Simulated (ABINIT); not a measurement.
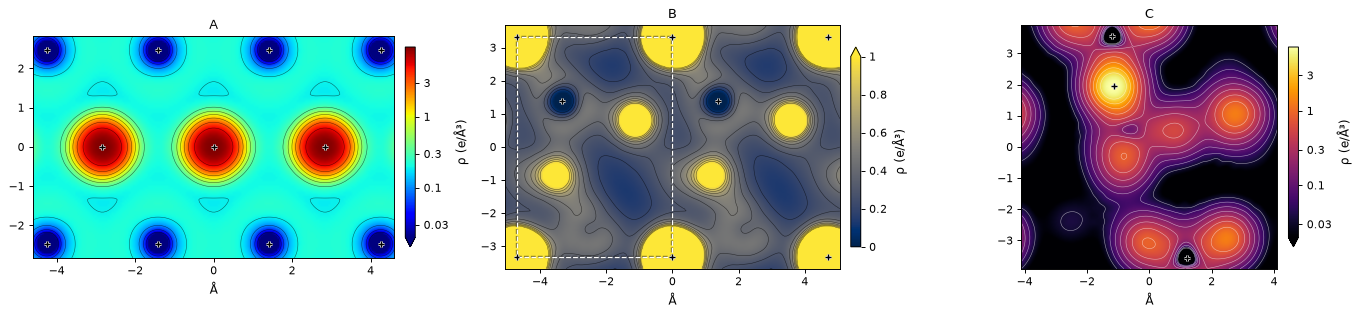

The valence pseudo-density of 3 systems, each on a plane through atoms (crosses mark nuclei in the plane).

Level of theory: ABINIT 10.8.3, Kohn-Sham DFT of a periodic cell, PBE, JTH PAW PBE v2.0.

System 1: SiO$_{2}$, the (111) plane of the conventional cell. Space group P6₄22; a cell that goes back to a database of computed crystals (as listed there, or changed since), not necessarily the ambient phase; computed pressure about 3 GPa in this cell.

System 2: SiRu, the (011) plane of the conventional cell. Space group P2₁3; a cell that goes back to a database of computed crystals (as listed there, or changed since), not necessarily the ambient phase; computed pressure about 4 GPa in this cell.

```yaml
crystal:
  lattice:
    - [4.70860, 0.00000, 0.00000]
    - [0.00000, 4.70860, 0.00000]
    - [0.00000, 0.00000, 4.70860]
  atoms:
    - { symbol: Ru, position: [0.12941, 0.12941, 0.12941] }
    - { symbol: Ru, position: [0.37059, 0.87059, 0.62941] }
    - { symbol: Ru, position: [0.62941, 0.37059, 0.87059] }
    - { symbol: Ru, position: [0.87059, 0.62941, 0.37059] }
    - { symbol: Si, position: [0.83758, 0.83758, 0.83758] }
    - { symbol: Si, position: [0.66242, 0.16242, 0.33758] }
    - { symbol: Si, position: [0.33758, 0.66242, 0.16242] }
    - { symbol: Si, position: [0.16242, 0.33758, 0.66242] }
```

System 3: TiAl, the (101) plane of the conventional cell. Space group P4/mmm.

```yaml
crystal:
  lattice:
    - [2.83730, 0.00000, 0.00000]
    - [0.00000, 2.83730, 0.00000]
    - [0.00000, 0.00000, 4.05910]
  atoms:
    - { symbol: Ti, position: [0.00000, 0.00000, 0.00000] }
    - { symbol: Al, position: [0.50000, 0.50000, 0.50000] }
```

### Which map belongs to which system?

Panel A is system 3, TiAl: the plane holds Ti and Al. Ti–Ti (2.84 Å): ρ is about 0.22 e/Å³ halfway. Panel B is system 2, SiRu: the plane holds Ru and Si. Si–Ru (2.38 Å): ρ is about 0.6 e/Å³ halfway. Panel C is system 1, SiO$_{2}$: the plane holds Si and O. Si–O (1.61 Å): ρ at the midpoint is about 1.3 e/Å³.

Wall time of the runs: PBE single point (2 runs, 2 to 9 atoms), 8.6 to 52 s each on 1 to 4 threads or MPI ranks; PBE band structure (8 atoms), 9.9 min on one thread. They ran on Arm Neoverse V2 or Intel Xeon 6975P-C (Granite Rapids). Launch command of the longest: `abinit run.abi > log 2>&1`. Each time covers all that its run computed. The hosts were shared, so the times are rough.
